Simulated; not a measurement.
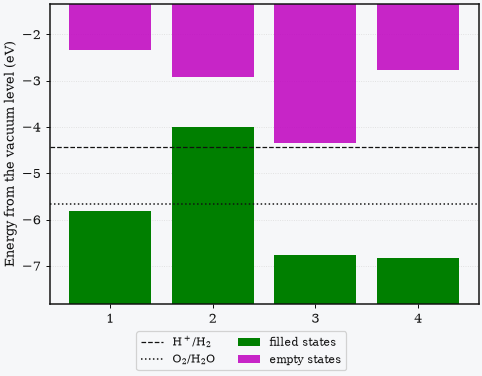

Band edges of slabs and sheets against the vacuum level (both faces alike; atoms relaxed; no spin-orbit coupling; edges read on the k mesh, good to about 0.1 eV). The lines mark the redox levels of water at pH 0 (−4.44 and −5.67 eV). DFT PBE, scalar-relativistic, plane waves, PAW, no spin polarisation.

### Which column is which? The systems: a (101) slab cut from Tl2O (R-3m), ended by Tl planes, 24 atoms in the cell; a (111) slab cut from HfO2 (Fm-3m), ended by O planes, 12 atoms in the cell; a (110) slab cut from HgF (I4/mmm), ended by HgF planes, 16 atoms in the cell; a (100) slab cut from TlF (Fmmm), ended by TlF planes, 8 atoms in the cell.

1 is TlF(100) (ionisation potential 5.81 eV, electron affinity 2.34 eV); 2 is Tl2O(101) (ionisation potential 3.99 eV, electron affinity 2.92 eV); 3 is HgF(110) (ionisation potential 6.76 eV, electron affinity 4.34 eV); 4 is HfO2(111) (ionisation potential 6.83 eV, electron affinity 2.78 eV).

### If TlF(100) and HfO2(111) were joined without any interface dipole, what line-up would they form?

By the vacuum levels alone it would be type II (staggered): electrons collect in HfO2(111) and holes in TlF(100).

Semilocal functionals usually give gaps that are too small, while the missing spin-orbit coupling works the other way where Hg and Tl is present.

Time and hardware: 4 timed runs behind this (PBE relaxation; inputs of 8 to 24 atoms) took 2.3 to 8.6 min of wall time each, on 2 to 4 threads of Arm Neoverse V1. Launch command of the longest: `dft run input.yaml --threads 4 --pin off --max-ram 10240MiB --backend cpu --events-out ev --progress --plain --runs-dir out`. The hosts were shared with other jobs. The program was a development build.
